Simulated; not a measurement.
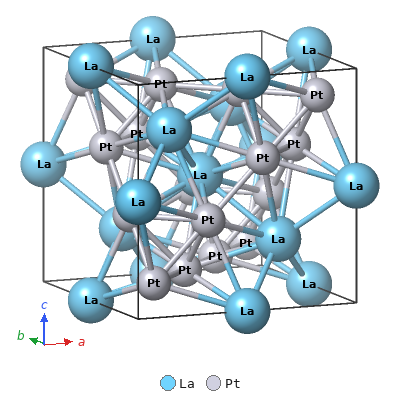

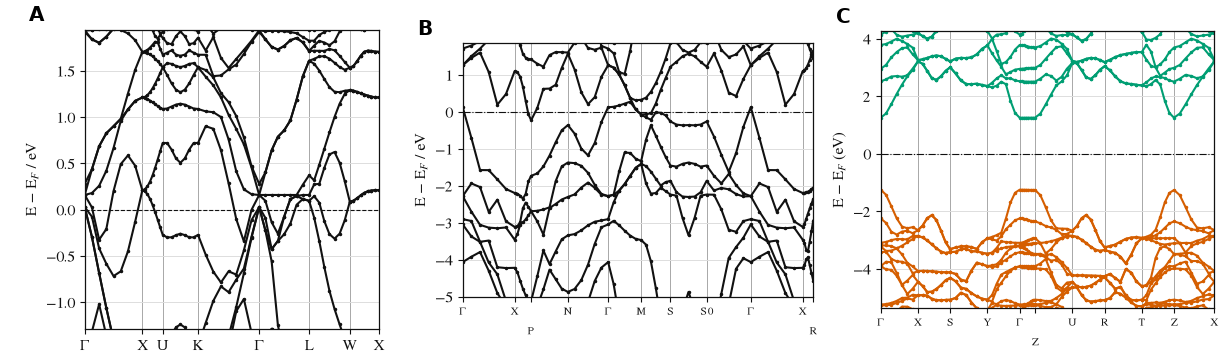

The first picture shows a structure, the second three computed band structures of different materials (energies from the Fermi level, put mid-gap where there is a gap). The structure was calculated with DFT with r2SCAN, PAW plane waves, no spin polarisation.

Q: Which plot belongs to the structure shown?

A: A. The structure is LaPt2, space group Fd-3m (No. 227), 6 atoms in the cell, a database entry, rescaled, and the calculation gives a metal. The others: B is TaAl3, space group I4/mmm (No. 139), 4 atoms in the cell, a database entry, rescaled (PBE, metal); C is HfNCl, space group Pmmn, 6 atoms in the cell (r2SCAN, gap 2.5 eV).

Time and hardware: 3 timed runs behind this (inputs of 4 to 6 atoms) took 59 to 64 s of wall time each, on one thread (processor not recorded). The program was a development build.
